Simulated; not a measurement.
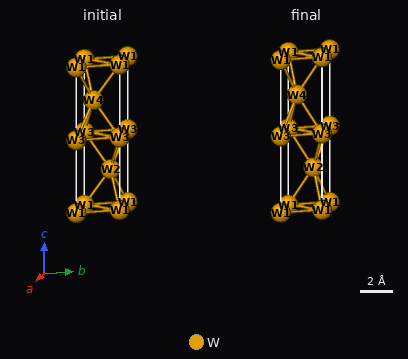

The structure of crystalline W (a generated structure, set up in P6_3/mmc) (coarse preliminary run) before (left) and after (right) a relaxation, at one scale.

Style: ball-and-stick. Shown: the cell of the calculation, slightly off an axis.

Case: Re → W on all its sites, cell and atoms relaxed.

Method: DFT PBE, scalar-relativistic, plane waves, PAW.

The input:
```yaml
crystal:
  lattice:
    - [2.9147148567, 0.0, 0.0]
    - [-1.4573574283, 2.5242171107, 0.0]
    - [0.0, 0.0, 9.3953480253]
  atoms:
    - { symbol: W, position: [0.0, 0.0, 0.0] }
    - { symbol: W, position: [0.3333333333, 0.6666666667, 0.25] }
    - { symbol: W, position: [0.0, 0.0, 0.5] }
    - { symbol: W, position: [0.6666666667, 0.3333333333, 0.75] }
basis:
  ecutwfc: 420
kpoints:
  mp_grid: { grid: [6, 6, 2] }
hamiltonian:
  xc: pbe
scf:
  occupations: { method: gaussian, width: 0.1 }
output:
  forces: true
  stress: true
  eigenvalues: true
relax:
  adjacent_minimum: "off"
  f_tol: 0.05
  max_steps: 60
  cell: { stress_tol: 0.5 }
```

Command:
```bash
dft run input.yaml --threads 1 --pin off --max-ram 2560MiB --backend cpu --events-out ev --progress --plain --runs-dir out
```

Summarise the run.

The atoms keep their places relative to the cell (all moves are under 0.005 Å). The drawn cell changes as follows: a = b 2.915 → 2.786 Å (−4.4 %), c 9.395 → 9.852 Å (+4.9 %); the volume changes by −4.2 %. Near-neighbour distances that change, for instance: W1–W1 2.915 → 2.786 Å, W1–W2 2.889 → 2.942 Å. The space group stays P6_3/mmc (No. 194). The energy falls by 92.1 meV per atom in 4 accepted moves (6 points after the start). All forces vanish by symmetry, so only the cell relaxes. The pressure goes from −12.21 to −0.09 GPa. The line search rejected the trial step at point 1 of the run, counted from 0. The SCF was repeated once at an unchanged geometry on a basis and grid sized afresh for the cell, which shifted the energy by 0.2 meV per atom at most. Cost: 12 s on 1 thread of Arm Neoverse V1 (shared host), peak memory 0.32 GiB.
